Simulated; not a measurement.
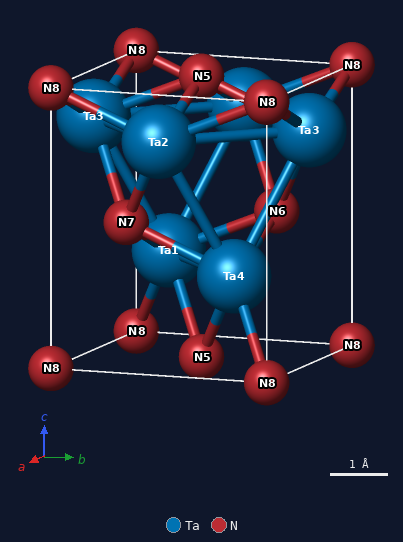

**Figure 1.** The structure as given in the input (ball-and-stick view of the cell of the calculation, seen slightly off an axis; atoms are numbered from 1 in the order of the input). An atom can appear more than once, as a periodic image.

## Geometry relaxation of TaN

- system: TaN (P-6m2, 8 atoms in the cell)
- method: DFT PBEsol, scalar-relativistic, plane waves, PAW, no spin polarisation

The structure derives from an entry of the Crystallography Open Database. It belongs to a series of runs on one base structure; here: 0 of 4 N sites taken by As, cell and atoms relaxed. Figures and captions count atoms from 1; the log counts them from 0 in places.

Log:
```
Engine: dft, x86_64-unknown-linux-gnu
Pseudopotentials: kind: paw
Pseudopotential: Ta, paw, valence charge 13, recommended cutoff 420 eV (normal), Ta.paw
Pseudopotential: N, paw, valence charge 5, recommended cutoff 420 eV (normal), N.paw
Functional definition: PBEsol
  exchange = pbesol_x
  correlation = pbesol_c
Crystal: 8 atoms, lattice volume = 85.023 Å³
Basis set: ecut = 420 eV, 1657 PW (Γ), exchange–correlation on 60×60×72 points (8 copies of the dense FFT grid, shifted against one another)
Bands: 44, of which v1, the nominal top of the filled ones, is band 36 counted from 1 (35 counted from 0)
Symmetry: 16 space group operations
Space group: P-6m2 (ITA 187), of the structure as read, at distance tolerance 4.4e-5 Å
k-points: 105 of 512 (time reversal used)
Non-local potential: Ta, projectors of the file, l = 0: 3, l = 1: 2, l = 2: 2, l = 3: 1
Non-local potential: N, projectors of the file, l = 0: 2, l = 1: 2, l = 2: 1
PAW form: soft (Blöchl's): semilocal exchange-correlation on the pseudo side does not see the compensation charge
PAW frozen core: Ta, regenerated for the run's functional, and the local potential with it (the file was generated under x = pbe(κ = 0.804, μ = 0.2195149727645171), c = pbe(β = 0.06672455060314922))
PAW frozen core: N, regenerated for the run's functional, and the local potential with it (the file was generated under x = pbe(κ = 0.804, μ = 0.2195149727645171), c = pbe(β = 0.06672455060314922))
PAW one-centre angular grid: Ta, 590 points (default); XC on 64 Gauss nodes
PAW one-centre angular grid: N, 110 points (default); XC on 64 Gauss nodes
Initial density: superposition of atomic densities (neutral atoms: chi_scale 0, normalization atom), corrected by the library's trained network
Initial wavefunctions: pseudopotential atomic-orbital guess
Functional: x = pbesol(κ = 0.804, μ = 0.12345679012345678), c = pbesol(β = 0.046)
SCF iter   1: F=—  HF=-40750.630173 eV  |F-HF|=—  |Δ(HF+E_count)|=         —  Δρ=1.77e-2  dr2=2.55e-1  ethr=1.77e-3  ⟨swp⟩=5.2  Hψ=17978  notcnv=0
preconditioner: auto → Resta (q_TF=auto, 2.654 Å⁻¹)  ε∞=7.8  [insulator: Δε(μ)=0.129 eV  Ē_g=9.778 eV  σ=0.100 eV  W_gap=0.57  n_scr=28 (ndim 8)  ℏωp=25.5 eV  f_vac=0.000  D(μ)=0.30/eV (n_scr^D=0)  ε∞_Penn≈7.8]
SCF iter   2: F=—  HF=-40750.575459 eV  |F-HF|=—  |Δ(HF+E_count)|=   5.47e-2  Δρ=4.70e-3  dr2=6.74e-3  ethr=3.54e-4  ⟨swp⟩=2.1  Hψ=7948  notcnv=0  defer=258
preconditioner: auto → Kerker (q_TF=auto, 2.654 Å⁻¹)  [metal: Δε(μ)=0.045 eV  Ē_g=9.873 eV  σ=0.100 eV  W_gap=0.24  n_scr=28 (ndim 8)  ℏωp=25.5 eV  f_vac=0.000  D(μ)=0.27/eV (n_scr^D=0)]
SCF iter   3: F=—  HF=-40750.575931 eV  |F-HF|=—  |Δ(HF+E_count)|=   4.72e-4  Δρ=2.66e-3  dr2=2.65e-3  ethr=9.37e-6  ⟨swp⟩=1.2  Hψ=4370  notcnv=0  defer=258
SCF iter   4: F=—  HF=-40750.575943 eV  |F-HF|=—  |Δ(HF+E_count)|=   1.19e-5  Δρ=2.89e-4  dr2=5.52e-5  ethr=3.68e-6  ⟨swp⟩=2.3  Hψ=6433  notcnv=0  defer=258
SCF iter   5: F=—  HF=-40750.576004 eV  |F-HF|=—  |Δ(HF+E_count)|=   6.09e-5  Δρ=3.89e-5  dr2=7.66e-7  ethr=7.66e-8  ⟨swp⟩=2.2  Hψ=5346  notcnv=0  defer=258
SCF iter   6: F=—  HF=-40750.576004 eV  |F-HF|=—  |Δ(HF+E_count)|=   2.13e-7  Δρ=1.04e-5  dr2=1.01e-7  ethr=1.39e-10  ⟨swp⟩=14.9  Hψ=33560  notcnv=0
SCF iter   7: F=-40750.576004 eV  HF=-40750.576004 eV  |F-HF|=1.20e-9  |Δ(HF+E_count)|=   1.25e-8  Δρ=1.89e-6  dr2=3.08e-9  ethr=1.39e-10  ⟨swp⟩=8.0  Hψ=26833  notcnv=0
SCF 1 converged in 7 iterations: F = -40750.576004 eV  dr2 = 3.08e-9
  greatest PAW one-centre occupation: 1.000 electrons in one spin orbital (limit 2), on the Ta atom at site 3 (counted from 0), in its partial waves of l = 0
relax step   1: F+E_penalty+E_count = -40750.57600407 eV  Δ(F+E_penalty+E_count) = +0.000e0 eV  max|allowed force component| = 1.126e-3 eV/Å  Δτ_max = 0.0000 Å  P = +0.002 GPa  Ω = 85.023 Å³  (7 SCF iters, dr2 threshold 1.00e-7 eV, accepted)
Initial density: handed on by an earlier stage of this run
Initial wavefunctions: pseudopotential atomic-orbital guess (no wavefunctions were taken with the density)
iter 1 solved again at ethr=4.55e-8 eV; its pass at ethr=3.10e-3 eV (dr2=3.27e-5 eV) is discarded
SCF iter   1: F=—  HF=-40750.575927 eV  |F-HF|=—  |Δ(HF+E_count)|=         —  Δρ=2.02e-6  dr2=3.41e-9  ethr=4.55e-8  ⟨swp⟩=3.7  Hψ=30632  notcnv=0
eigensolver tolerance schedule: the retry pair's looser diagonalisation over-reported the residual by 9592.45 of it (diagonalisation noise at 0.16 of the residual, at the tolerance the schedule requests for it); recorded, not acted on — ethr = c·dr2/N_el stays at c = 1.0e-1
preconditioner: auto → Kerker (q_TF=auto, 2.654 Å⁻¹)  [metal: Δε(μ)=0.042 eV  Ē_g=9.874 eV  σ=0.100 eV  W_gap=0.22  n_scr=28 (ndim 8)  ℏωp=25.5 eV  f_vac=0.000  D(μ)=0.27/eV (n_scr^D=0)]
SCF iter   2: F=—  HF=-40750.576004 eV  |F-HF|=—  |Δ(HF+E_count)|=   7.67e-5  Δρ=1.32e-6  dr2=1.44e-9  ethr=4.74e-12  ⟨swp⟩=3.1  Hψ=10249  notcnv=0
SCF iter   3: F=-40750.576004 eV  HF=-40750.576004 eV  |F-HF|=1.16e-10  |Δ(HF+E_count)|=  2.76e-10  Δρ=4.75e-7  dr2=2.17e-10  ethr=1.00e-12  ⟨swp⟩=9.7  Hψ=24668  notcnv=0
SCF 2 converged in 3 iterations: F = -40750.576004 eV  dr2 = 2.17e-10
relax step   2: F+E_penalty+E_count = -40750.57600407 eV  Δ(F+E_penalty+E_count) = -4.147e-10 eV  max|allowed force component| = 1.126e-3 eV/Å  Δτ_max = 0.0000 Å  P = +0.002 GPa  Ω = 85.023 Å³  stress off target by 4.87e-2 GPa  SCF on the basis re-selected at this cell (its energy is not comparable with the rows above)  (3 SCF iters)
```

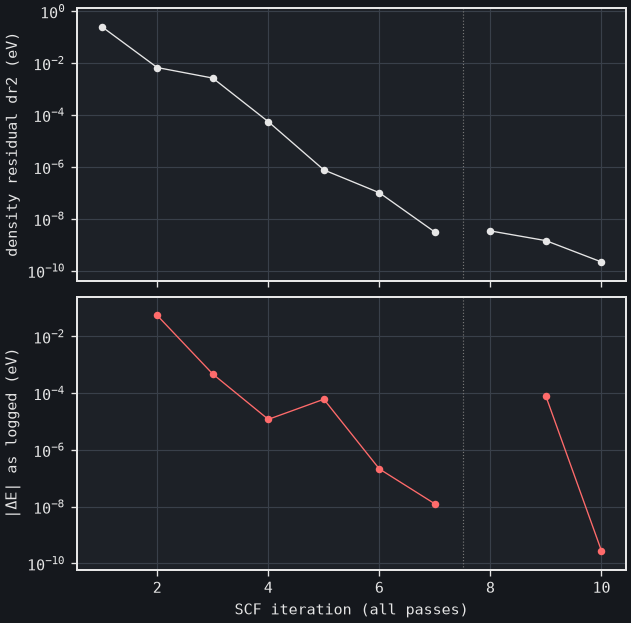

**Figure 2.** Convergence of the self-consistent field: density residual dr2 and size of the energy change against the SCF iteration. The dotted lines part the SCF passes of the relaxation: geometry steps, rejected trials and re-solves on a re-selected basis. The passes take 7 and 3 iterations.

```
basis re-selected at this cell: Δ(F+E_penalty+E_count) = -4.147e-10 eV, ΔP = +0.000 GPa vs the last step (what re-selecting the basis moved, of the pressure what is left beyond the Pulay correction that the steps carried, after the strain that the cell walked since its last selection, with what the two solves' SCF thresholds leave and, on support functions, any second-order correction that the steps lacked; it is no measure of the basis error at this ecutwfc). This SCF's stress stands 4.87e-2 GPa from its target on what of the cell is left free (relax.cell.stress_tol is 1.50e-1 GPa) and its largest allowed force component is 1.13e-3 eV/Å (relax.f_tol is 1.50e-2 eV/Å): within both
SCF converged after 3 iterations
Free energy (F): -40750.576004 eV
Harris-Foulkes:  -40750.576004 eV  (|F-HF|=1.16e-10)
Internal energy: -40750.574649 eV  (E = F + TS)
E sigma→0 (E₀):  -40750.575327 eV
Entropy (-TS):   -0.001355 eV (-0.169 meV/atom)
Fermi energy:    20.369139 eV
--- Per-component energies (eV) ---
  E_band       = -196.661059
  E_kinetic    = 1999.871264
  E_local      = -2381.908831  (includes V_loc(G=0)·N_el)
  E_nonlocal   = 250.803394
  E_hartree    = 801.767597
  E_xc         = -1112.967960
  E_vxc        = -1128.427598  (∫ρ·V_xc dr)
  E_paw        = -33581.991617  (= ΣΔE_a)
  E_vpaw       = -540.534716  (= ΣTr[D̂ρ^β])
  E_aug_tail   = 0.000707  (compensation charges beyond the density's cutoff)
  E_ewald      = -6727.116185
  E_core_change = 0.966981  (= ΣΔE_core)
  E_smearing   = -0.001355  (= −TS)
  E_closure    = 0.000000  (closes the sum)
  Σ components = -40750.576004   (vs F -40750.576004, Δ=0.00e0)
--- Forces (eV/Å), atoms counted from 1 ---
  atom   1  Ta     0.00112598    -0.00065009     0.00000000
  atom   2  Ta     0.00112598    -0.00065009     0.00000000
  atom   3  Ta     0.00112598    -0.00065009    -0.00000000
  atom   4  Ta     0.00112598    -0.00065009    -0.00000000
  atom   5  N     -0.00112582     0.00064999    -0.00000000
  atom   6  N     -0.00112582     0.00064999    -0.00000000
  atom   7  N     -0.00112582     0.00064999     0.00000000
  atom   8  N     -0.00112582     0.00064999    -0.00000000
  max |Σ_I F_I| component: 6.59e-7 eV/Å
--- Stress (GPa, compression-positive) ---
       -0.030258       0.015069       0.000000
        0.015069      -0.012859       0.000000
       -0.000000       0.000000       0.048728
  P = ⅓ Tr σ = 0.0019 GPa (0.019 kbar)
--- Band table (eV; the first three rows and the last of 105) ---
  k-point 0: bands = ["-47.9595", "-47.8771", "-47.8255", "-47.8255", "-15.1360", "-15.0048", "-15.0048", "-14.7695", "-14.7695", "-14.3810", "-14.3810", "-14.3084", "-14.2846", "-14.1548", "-14.0382", "-14.0379", "2.5685", "4.6721", "4.6721", "4.9216", "12.0010", "12.6698", "12.6698", "13.4846", "13.4846", "15.1123", "15.7603", "15.7603", "16.1020", "16.2338", "16.2338", "16.8348", "17.1959", "17.4474", "19.3163", "19.3163", "22.6935", "23.4358", "24.0346", "24.0346", "24.4537", "24.4538", "24.5104", "24.5492"]
  k-point 1: bands = ["-47.9563", "-47.8802", "-47.8255", "-47.8255", "-15.0974", "-15.0047", "-15.0047", "-14.8064", "-14.8064", "-14.3414", "-14.3414", "-14.3026", "-14.2755", "-14.1607", "-14.0836", "-14.0476", "2.6521", "4.6587", "4.6587", "4.8210", "12.1015", "12.7943", "12.7943", "13.4003", "13.4003", "15.1813", "15.4978", "15.8247", "16.0844", "16.0844", "16.2307", "16.9211", "17.1549", "17.3253", "19.4353", "19.4353", "23.0016", "23.4706", "23.8523", "24.0462", "24.1844", "24.4104", "24.5627", "24.5627"]
  k-point 2: bands = ["-47.9475", "-47.8892", "-47.8255", "-47.8255", "-15.0045", "-15.0045", "-14.9863", "-14.8764", "-14.8764", "-14.2862", "-14.2649", "-14.2649", "-14.2494", "-14.2113", "-14.1776", "-14.0749", "2.8911", "4.5421", "4.6267", "4.6267", "12.3946", "13.1484", "13.1484", "13.2089", "13.2089", "14.8989", "15.3834", "15.6717", "15.6717", "16.0052", "16.5272", "17.0012", "17.0304", "17.1248", "19.7086", "19.7086", "23.3456", "23.4469", "23.5712", "23.8363", "24.0960", "24.2890", "24.5943", "24.5943"]
  k-point 104: bands = ["-47.8771", "-47.8771", "-47.8655", "-47.8655", "-15.1483", "-15.1483", "-15.1358", "-15.1358", "-14.4699", "-14.4699", "-14.2848", "-14.2848", "-14.1548", "-14.1548", "-14.0673", "-14.0673", "4.9216", "4.9216", "4.9370", "4.9370", "12.0010", "12.0010", "12.3582", "12.3582", "15.1123", "15.1123", "15.3166", "15.3166", "15.4441", "15.4441", "16.8347", "16.8347", "17.1959", "17.1959", "18.7251", "18.7251", "22.4089", "22.4089", "23.4357", "23.4357", "23.6289", "23.6289", "24.5104", "24.5104"]
--- Relaxed structure (1 steps of the walk, 1 accepted, 1 SCFs on fresh bases) ---
  F+E_penalty+E_count = -40750.57600407 eV   max|allowed force component| = 1.126e-3 eV/Å   (the final SCF, on the basis selected at the relaxed cell)
  cell:  # Å, volume = 85.0225 Å³
    - [-1.4619945223760424, -2.532248793113832, -2.8707276426]
    - [1.4619945223760424, 2.532248793113832, -2.8707276426]
    - [4.3859835670760425, -2.5322487931414956, 0.0]
  atoms:
    - { symbol: Ta, position: [0.25, 0.25, 0.3333333333] }
    - { symbol: Ta, position: [0.0, 0.5, 0.8333333333000001] }
    - { symbol: Ta, position: [0.5000000000000001, -1.1102230246251565e-16, 0.8333333333] }
    - { symbol: Ta, position: [0.7499999999999999, 0.7499999999999999, 0.3333333333] }
    - { symbol: N, position: [0.5, 0.5, 0.0] }
    - { symbol: N, position: [0.24999999999999994, 0.75, 0.49999999999999994] }
    - { symbol: N, position: [0.75, 0.24999999999999994, 0.5000000000000001] }
    - { symbol: N, position: [-0.0, 0.0, 0.0] }
```

Trajectory as extended XYZ (Å, eV, eV/Å), 2 frames, from step=1 to step=2:
```
8
Lattice="-1.4620 -2.5322 -2.8707 1.4620 2.5322 -2.8707 4.3860 -2.5322 0.0000" Properties=species:S:1:pos:R:3:forces:R:3 step=1 energy=-40750.57600 pressure_GPa=0.00
Ta    1.4620   -0.8441   -1.4354    0.0011  -0.0006   0.0000
Ta    4.3860   -0.8441   -1.4354    0.0011  -0.0006   0.0000
Ta    2.9240   -3.3763   -1.4354    0.0011  -0.0006   0.0000
Ta    1.4620   -0.8441   -4.3061    0.0011  -0.0006   0.0000
N     0.0000    0.0000   -2.8707   -0.0011   0.0006   0.0000
N     2.9240    0.0000   -2.8707   -0.0011   0.0006   0.0000
N     1.4620   -2.5322   -2.8707   -0.0011   0.0006   0.0000
N     0.0000    0.0000    0.0000   -0.0011   0.0006   0.0000
8
Lattice="-1.4620 -2.5322 -2.8707 1.4620 2.5322 -2.8707 4.3860 -2.5322 0.0000" Properties=species:S:1:pos:R:3:forces:R:3 step=2 energy=-40750.57600 pressure_GPa=0.00
Ta    1.4620   -0.8441   -1.4354    0.0011  -0.0006   0.0000
Ta    4.3860   -0.8441   -1.4354    0.0011  -0.0006   0.0000
Ta    2.9240   -3.3763   -1.4354    0.0011  -0.0006   0.0000
Ta    1.4620   -0.8441   -4.3061    0.0011  -0.0006   0.0000
N     0.0000    0.0000   -2.8707   -0.0011   0.0006   0.0000
N     2.9240    0.0000   -2.8707   -0.0011   0.0006   0.0000
N     1.4620   -2.5322   -2.8707   -0.0011   0.0006   0.0000
N     0.0000    0.0000    0.0000   -0.0011   0.0006   0.0000
```

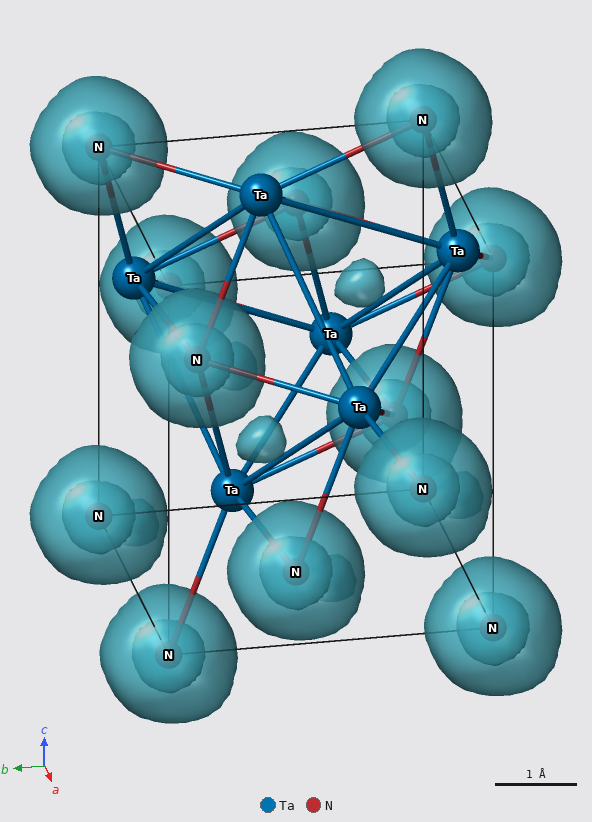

**Figure 3.** Isosurface of the electron localisation function at 0.7 (cyan), seen at an oblique angle. Core shells and regions of very low density are left out. Sticks mark near contacts. The outline is the calculation cell. Profiles from the grid: Ta–N (2.22 Å): the ELF is about 0.20 at the midpoint (a polar contact without a shared pair, in a metal). Ta–Ta (2.87 Å): the ELF is about 0.25 at the midpoint; no localised pair between them. The fields are those of the smooth PAW valence density.

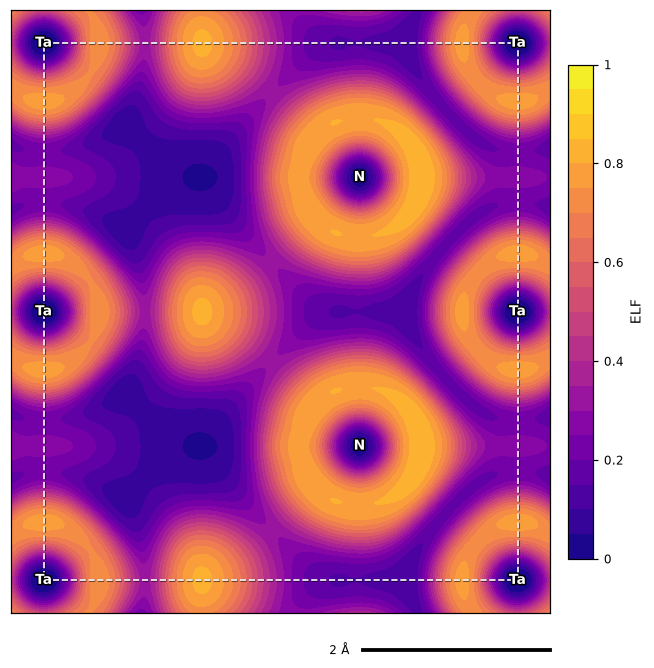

**Figure 4.** ELF on the (11̄0) plane of the calculation cell. Atoms in the plane: Ta and N. Ta–N (2.22 Å): the ELF is about 0.20 at the midpoint (a polar contact without a shared pair, in a metal). Ta–Ta (2.87 Å): the ELF is about 0.25 at the midpoint (no shared electron pair). The strong features right at Ta lie inside the PAW spheres (semicore, d or f shells) and say nothing about bonding.

This output came from the following input.

The input:
```yaml
crystal:
  lattice:
    - [-1.4619945224, -2.5322487931, -2.8707276426]
    - [1.4619945224, 2.5322487931, -2.8707276426]
    - [4.3859835671, -2.5322487931, 0.0]
  atoms:
    - { symbol: Ta, position: [0.25, 0.25, 0.3333333333] }
    - { symbol: Ta, position: [0.0, 0.5, 0.8333333333] }
    - { symbol: Ta, position: [0.5, 0.0, 0.8333333333] }
    - { symbol: Ta, position: [0.75, 0.75, 0.3333333333] }
    - { symbol: "N", position: [0.5, 0.5, 0.0] }
    - { symbol: "N", position: [0.25, 0.75, 0.5] }
    - { symbol: "N", position: [0.75, 0.25, 0.5] }
    - { symbol: "N", position: [0.0, 0.0, 0.0] }
basis:
  ecutwfc: 420
kpoints:
  mp_grid: { grid: [8, 8, 8] }
hamiltonian:
  xc: pbesol
scf:
  occupations: { method: gaussian, width: 0.1 }
output:
  forces: true
  stress: true
  eigenvalues: true
  write_density: true
  write_potential: true
  elf: true
  volumetric_format: npy
relax:
  adjacent_minimum: "off"
  f_tol: 0.015
  max_steps: 60
  cell: { stress_tol: 0.15 }
```

Command:
```bash
dft run input.yaml --threads 1 --pin off --max-ram 2560MiB --backend cpu --events-out ev --progress --plain --runs-dir out
```

Key numbers:

| quantity | value |
| --- | --- |
| outcome | converged |
| space group (tolerance 0.01 Å) | P-6m2 (187) |
| electrons treated | 72 |
| free energy | −40750.5760 eV |
| Fermi energy | 20.369 eV |
| gap on the k-point mesh | none (metallic) |
| pressure | 0.00 GPa |
| final volume | 85.02 Å³ |
| largest force (length of the vector) at the end | 0.001 eV/Å |
| final cell | a = 4.098 Å, b = 4.098 Å, c = 5.064 Å, α = 90.00°, β = 90.00°, γ = 91.05° |
| hardware | 1 thread of AMD EPYC (Zen 3), 189 GiB of memory available, shared host |
| wall time | 3.1 min |
| peak memory | 0.56 GiB |

Spin–orbit coupling is left out, which matters for Ta.
